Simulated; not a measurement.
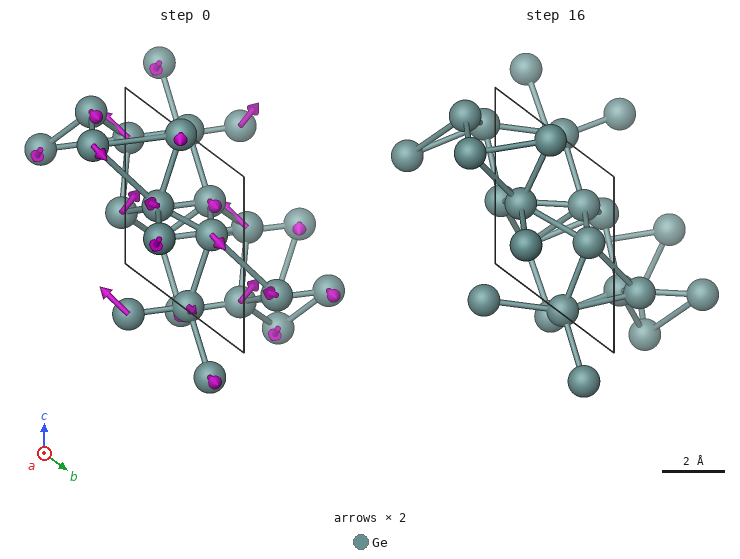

The structure of crystalline Ge (set up in P1) before (left) and after (right) a relaxation, at one scale. The purple arrows give the displacements, magnified 2 times.

The picture is a ball-and-stick view of the cell of the calculation, seen along the a axis.

Case: cell sheared at random, sigma 0.1, atoms nudged by 0.01 Å; relaxed back.

Level of theory: DFT PBEsol, scalar-relativistic, plane waves, PAW. Settings: plane-wave cutoff 420 eV; k-point mesh 6 × 6 × 6; occupations gaussian; smearing width 0.15 eV; no spin polarisation; atoms relaxed in a fixed cell; force threshold 0.01 eV/Å; at most 80 steps.

Q: What changed between the two?

A: The run was cut off at its time limit before the relaxation converged, so the last structure is only a point on the way. The atom that moves furthest is a Ge atom (0.65 Å roughly along [−1 −3 0]). The cell doesn't change. Among the contacts that change: Ge–Ge 2.393 → 3.090 Å, Ge–Ge 1.976 → 2.608 Å, Ge–Ge 1.976 → 2.584 Å, Ge–Ge 3.185 → 2.620 Å. Among the angles between lasting bonds that change: Ge–Ge–Ge 104.6° → 71.8°, Ge–Ge–Ge 112.2° → 79.8°, Ge–Ge–Ge 74.5° → 105.9°. The space group stays P1 (No. 1). The energy falls by 643 meV per atom in 16 geometry steps. The largest force component goes from 7.1 to 0.1 eV/Å. The forces were under the threshold at step 7 (counted from 0), but the run went on from there. Cost: 14 min on 2 threads of Arm Neoverse V2, on a shared host, peak memory 1.1 GiB.
